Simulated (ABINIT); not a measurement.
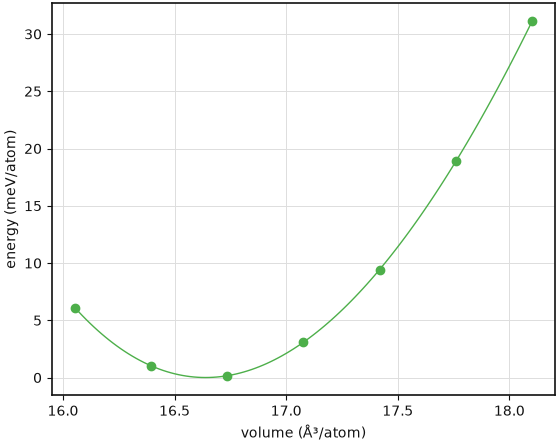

The plot gives the computed energy against volume for ScAl₃, space group Pm-3m (No. 221).

Cell as given: a = 4.088 Å, b = 4.088 Å, c = 4.088 Å, α = 90.00°, β = 90.00°, γ = 90.00°; 4 atoms.

Method: plane-wave DFT, no spin polarisation; energies at scaled volumes of the given cell, shape and fractions fixed, counted from the fit's minimum, third-order Birch-Murnaghan fit (ABINIT 10.8.3). Level: revPBE with D3.

- k mesh: 7×7×7
- occupations: Fermi–Dirac
- smearing width: 0.05 eV
- potentials: JTH PAW PBE v2.0
- wave cutoff: 408.2 eV
- program settings: ecut fine grid 816.342 eV

This calculation gives: equilibrium volume 16.64 Å³/atom and bulk modulus 89.3 GPa.

Now the level changes from revPBE with D3 to revPBE. What happens?

The equilibrium volume rises from 16.64 to 17.56 Å³/atom (+5.5 %) and the bulk modulus falls from 89.3 to 84.8 GPa (−5.0 %).

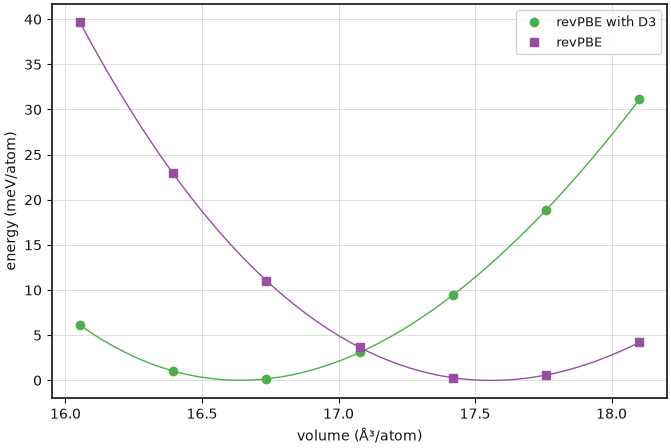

The two results together.

For both, limits of the calculation: pressures at fixed basis lie under the slope of the energies.

V0 and the bulk modulus come from third-order Birch–Murnaghan fits.

Wall times with 4 atoms in the input: revPBE equation of state, 92 s; revPBE+D3 equation of state, 96 s. They ran on one thread of Arm Neoverse V1. Launch command: `abinit run.abi > log 2>&1`. Each time covers all that its run computed. The hosts were shared, so the times are rough.
